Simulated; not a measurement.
## Run report: Mg₃As₂, single-point calculation

Mg₃As₂ (P-3m1, 5 atoms in the cell), computed with DFT, r2SCAN, plane waves, PAW, no spin polarisation.

The structure derives from an entry of the Crystallography Open Database. Figures and captions count atoms from 1; the log counts them from 0 in places.

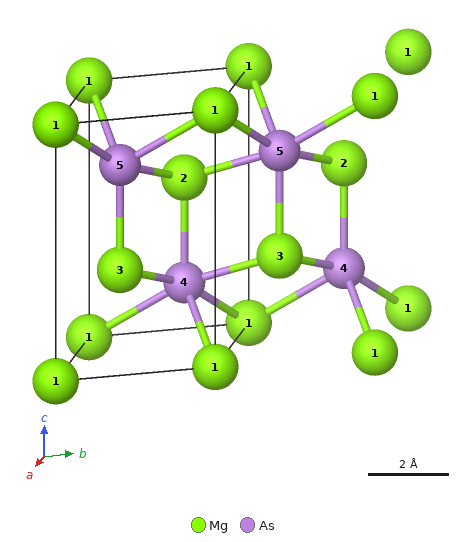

The structure as given in the input (ball-and-stick view of the cell of the calculation, repeated 1 × 2 × 1, seen slightly off an axis; atoms are numbered from 1 in the order of the input).

## Results in brief

| quantity | value |
| --- | --- |
| outcome | converged |
| space group (tolerance 0.01 Å) | P-3m1 (164) |
| electrons treated | 60 |
| free energy | −15512.1929 eV |
| Fermi energy | 8.133 eV |
| gap on the k-point mesh | 1.42 eV |
| pressure | −0.01 GPa |
| largest force (length of the vector) | 0.001 eV/Å |
| hardware | 1 thread of Intel Xeon (Sapphire Rapids), 10 GiB of memory available, shared host |
| wall time | 12 s |
| peak memory | 0.69 GiB |

## Notes

Settings chosen away from the usual ones: scf.convergence.dr2_threshold set to 1e-06. The program warns: the SCF threshold is loose for the printed forces; the SCF threshold is looser than advised for the printed stress.

## Input file
```yaml
crystal:
  lattice:
    - [4.2603358858, 0.0, 0.0]
    - [-2.1301679429, 3.6895591058, 0.0]
    - [0.0, 0.0, 6.7369476673]
  atoms:
    - { symbol: Mg, position: [0.0, 0.0, 0.0] }
    - { symbol: Mg, position: [0.3333333333, 0.6666666667, 0.6420014588] }
    - { symbol: Mg, position: [0.6666666667, 0.3333333333, 0.3579985412] }
    - { symbol: As, position: [0.3333333333, 0.6666666667, 0.2330813608] }
    - { symbol: As, position: [0.6666666667, 0.3333333333, 0.7669186392] }
basis:
  ecutwfc: 500
kpoints:
  mp_grid: { grid: [9, 9, 4] }
hamiltonian:
  xc: r2scan
scf:
  occupations: { method: gaussian, width: 0.02 }
  convergence: { dr2_threshold: 1.0e-06 }
output:
  forces: true
  eigenvalues: true
  stress: true
```

Run as:
```bash
dft run input.yaml --threads 1 --pin off --max-ram 2560MiB --backend cpu --events-out ev --progress --plain --runs-dir out
```

## What the program printed
```
Warning: scf.convergence.dr2_threshold = 1e-6 eV is looser than this run's default, which is 1e-7 eV or tighter. The error in the forces grows as the threshold's square root, so leave the key out unless less accurate forces are enough
Warning: output.stress: scf.convergence.dr2_threshold = 1e-6 eV is looser than the 5e-10 eV advised for a printed stress (1e-10 eV for each atom of the cell: 5). What an SCF threshold leaves in a stress goes as its square root, and in the free energy as the threshold itself, and one threshold admits the most on a small cell: of the crystals measured, under no hybrid functional and no lock of the moments, on runs that ended without the residual-converged pass, on stresses that held no estimate of that error, the worst erred by over 100 MPa in a component at 1e-7 eV an atom and by under 5 at 1e-10. Set scf.convergence.dr2_threshold to 5e-10 eV or tighter. The threshold is an SCF's pass mark: one that does not reach it within its budget of iterations ends unconverged, or closes short of it on a stop that the run arms, and scf.convergence.dr2_threshold's page says what that costs each kind of run
Engine: dft, x86_64-unknown-linux-gnu
Pseudopotentials: kind: paw
Pseudopotential: Mg, paw, valence charge 10, recommended cutoff 500 eV (meta_gga), Mg.paw
Pseudopotential: As, paw, valence charge 15, recommended cutoff 500 eV (meta_gga), As.paw
Functional definition: r2SCAN
  parameter k0 = 0.174
  parameter k1 = 0.065
  parameter a1 = 4.9479
  exchange = r2scan_x(k0 = k0, k1 = k1, a1 = a1)
  correlation = r2scan_c
Crystal: 5 atoms, lattice volume = 105.896 Å³
Basis set: ecut = 500 eV, 2671 PW (Γ), exchange–correlation on 128×128×200 points (64 copies of the dense FFT grid, shifted against one another)
Bands: 36, of which v1, the nominal top of the filled ones, is band 30 counted from 1 (29 counted from 0)
Symmetry: 12 space group operations
Space group: P-3m1 (ITA 164), of the structure as read, at distance tolerance 4.7e-5 Å
k-points: 43 of 324
Non-local potential: Mg, projectors of the file, l = 0: 3, l = 1: 2, l = 2: 1
Non-local potential: As, projectors of the file, l = 0: 2, l = 1: 2, l = 2: 3, l = 3: 1
PAW form: soft (Blöchl's): semilocal exchange-correlation on the pseudo side does not see the compensation charge
PAW frozen core: Mg, regenerated for the run's functional (the file was generated under x = pbe(κ = 0.804, μ = 0.2195149727645171), c = pbe(β = 0.06672455060314922))
PAW frozen core: As, regenerated for the run's functional (the file was generated under x = pbe(κ = 0.804, μ = 0.2195149727645171), c = pbe(β = 0.06672455060314922))
PAW one-centre angular grid: Mg, 302 points (default); XC on 224 Gauss nodes
PAW one-centre angular grid: As, 590 points (default); XC on 160 Gauss nodes
Initial density: superposition of atomic densities (neutral atoms: chi_scale 0, normalization atom), corrected by the library's trained network
Initial wavefunctions: pseudopotential atomic-orbital guess
Functional: x = r2scan, c = r2scan; τ floored in thin density (d = 2e-4 eV/Å³)
SCF iter   1: F=—  HF=-15512.119977 eV  |F-HF|=—  |Δ(HF+E_count)|=         —  Δρ=6.44e-3  dr2=2.93e-2  dr2_τ=9.83e-3  ethr=1.77e-3  ⟨swp⟩=6.9  Hψ=6075  notcnv=0
preconditioner: auto → Resta (q_TF=auto, 2.482 Å⁻¹)  ε∞=3.6  [insulator: Δε(μ)=1.422 eV  Ē_g=8.909 eV  σ=0.020 eV  W_gap=1.00  n_scr=22 (ndim 8)  ℏωp=14.4 eV  f_vac=0.022  D(μ)=0.00/eV (n_scr^D=0)  ε∞_Penn≈3.6]
SCF iter   2: F=—  HF=-15512.192388 eV  |F-HF|=—  |Δ(HF+E_count)|=   7.24e-2  Δρ=2.99e-3  dr2=1.00e-2  dr2_τ=1.35e-4  ethr=4.88e-5  ⟨swp⟩=3.0  Hψ=3543  notcnv=0  defer=69
SCF iter   3: F=—  HF=-15512.192766 eV  |F-HF|=—  |Δ(HF+E_count)|=   3.78e-4  Δρ=1.09e-3  dr2=1.84e-3  dr2_τ=2.86e-5  ethr=1.67e-5  ⟨swp⟩=3.0  Hψ=2958  notcnv=0  defer=26
automatic band count: iteration 3 solves 35 bands in place of 36: the levels show a gap, and the empty bands left out lie too high to hold charge; the band table lists the bands solved (type scf.n_extra_bands for more)
SCF iter   4: F=—  HF=-15512.192886 eV  |F-HF|=—  |Δ(HF+E_count)|=   1.20e-4  Δρ=3.15e-4  dr2=9.83e-5  dr2_τ=2.50e-6  ethr=3.06e-6  ⟨swp⟩=2.7  Hψ=2404  notcnv=0  defer=26
SCF iter   5: F=—  HF=-15512.192890 eV  |F-HF|=—  |Δ(HF+E_count)|=   3.82e-6  Δρ=1.21e-4  dr2=1.62e-5  dr2_τ=1.83e-7  ethr=1.64e-7  ⟨swp⟩=2.0  Hψ=2154  notcnv=0  defer=26
SCF iter   6: F=-15512.192897 eV  HF=-15512.192897 eV  |F-HF|=1.46e-7  |Δ(HF+E_count)|=   6.86e-6  Δρ=1.75e-5  dr2=4.78e-7  dr2_τ=2.82e-9  ethr=1.67e-9  ⟨swp⟩=6.7  Hψ=7598  notcnv=0
SCF 1 converged in 6 iterations: F = -15512.192897 eV  dr2 = 4.78e-7
  greatest PAW one-centre occupation: 1.000 electrons in one spin orbital (limit 2), on the Mg atom at site 2 (counted from 0), in its partial waves of l = 0
```

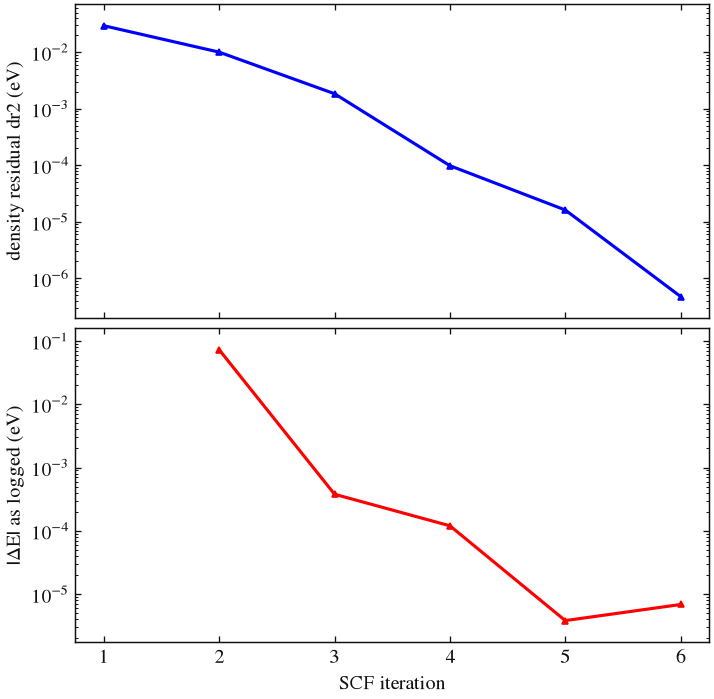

Convergence of the self-consistent field: density residual dr2 and size of the energy change against the SCF iteration. The residual falls at every step.

```
SCF converged after 6 iterations
Free energy (F): -15512.192897 eV
Harris-Foulkes:  -15512.192897 eV  (|F-HF|=1.46e-7)
Internal energy: -15512.192897 eV  (E = F + TS)
E sigma→0 (E₀):  -15512.192897 eV
Fermi energy:    8.133249 eV
--- Per-component energies (eV) ---
  E_band       = -1594.957632
  E_kinetic    = 435.517631
  E_local      = -8416.619368  (includes V_loc(G=0)·N_el)
  E_nonlocal   = -1053.240100
  E_hartree    = 3702.145446
  E_xc         = -232.015126
  E_vxc        = -289.387031  (∫ρ·V_xc dr)
  E_paw        = -4585.143528  (= ΣΔE_a)
  E_vpaw       = 308.103902  (= ΣTr[D̂ρ^β])
  E_aug_tail   = -0.000015  (compensation charges beyond the density's cutoff)
  E_vtau       = 16.341004  (kinetic-family band-sum trace: ∫τ·v_τ [+ j·A + Jᵃ·Aᵃ] dr)
  E_ewald      = -5359.844397
  E_core_change = -2.993440  (= ΣΔE_core)
  E_smearing   = -0.000000  (= −TS)
  E_closure    = 0.000000  (closes the sum)
  Σ components = -15512.192897   (vs F -15512.192897, Δ=0.00e0)
--- Forces (eV/Å), atoms counted from 1 ---
  atom   1  Mg    -0.00000000     0.00000000     0.00000000
  atom   2  Mg    -0.00000000    -0.00000000     0.00078142
  atom   3  Mg     0.00000000     0.00000000    -0.00078142
  atom   4  As     0.00000000     0.00000000     0.00007943
  atom   5  As    -0.00000000    -0.00000000    -0.00007943
  max |Σ_I F_I| component: 1.97e-17 eV/Å
--- Stress (GPa, compression-positive) ---
       -0.007299       0.000000       0.000000
        0.000000      -0.007299       0.000000
        0.000000       0.000000      -0.008078
  P = ⅓ Tr σ = -0.0076 GPa (-0.076 kbar)
--- Band table (eV; the first three rows and the last of 43) ---
  k-point 0: bands = ["-72.0502", "-71.1841", "-71.1820", "-37.1517", "-37.1422", "-37.1422", "-36.2949", "-36.2884", "-36.2884", "-36.2841", "-36.2797", "-36.2797", "-27.6339", "-27.6339", "-27.6338", "-27.6338", "-27.6311", "-27.6310", "-27.6231", "-27.6231", "-27.6224", "-27.6224", "-4.3832", "-3.1580", "2.4104", "6.2374", "6.2374", "6.9233", "6.9233", "7.4214", "9.1180", "9.7184", "11.8715", "11.8715", "12.7920"]
  k-point 1: bands = ["-72.0502", "-71.1841", "-71.1820", "-37.1517", "-37.1422", "-37.1422", "-36.2949", "-36.2884", "-36.2884", "-36.2842", "-36.2797", "-36.2797", "-27.6339", "-27.6339", "-27.6338", "-27.6338", "-27.6311", "-27.6310", "-27.6231", "-27.6231", "-27.6224", "-27.6224", "-4.2456", "-3.3920", "2.9572", "6.1074", "6.3312", "6.3312", "6.8173", "6.8173", "9.8411", "10.0616", "11.6886", "11.6886", "12.6646"]
  k-point 2: bands = ["-72.0502", "-71.1841", "-71.1820", "-37.1517", "-37.1422", "-37.1422", "-36.2948", "-36.2884", "-36.2884", "-36.2842", "-36.2797", "-36.2797", "-27.6340", "-27.6340", "-27.6338", "-27.6338", "-27.6311", "-27.6309", "-27.6231", "-27.6231", "-27.6224", "-27.6224", "-3.9241", "-3.8025", "4.2805", "4.3876", "6.5655", "6.5655", "6.5701", "6.5701", "10.0572", "10.4472", "11.6183", "11.6183", "12.2828"]
  k-point 42: bands = ["-72.0502", "-71.1830", "-71.1830", "-37.1516", "-37.1426", "-37.1426", "-36.2941", "-36.2941", "-36.2904", "-36.2799", "-36.2799", "-36.2787", "-27.6341", "-27.6341", "-27.6341", "-27.6337", "-27.6306", "-27.6306", "-27.6229", "-27.6226", "-27.6226", "-27.6223", "-2.9601", "-2.9601", "3.0750", "3.0750", "3.4497", "3.8683", "6.4430", "6.4430", "10.4501", "10.4501", "11.1078", "11.5332", "13.4353"]
```

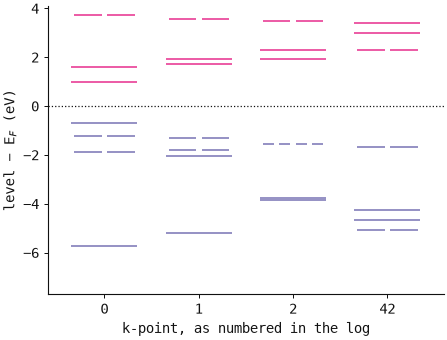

Kohn–Sham levels near the Fermi level (dotted) at the few k-points that the log prints; levels within 0.02 eV of each other stand side by side. Among these points the highest filled and lowest empty levels are 1.70 eV apart; the gap on the full mesh, 1.42 eV, has an edge at a point that isn't printed.
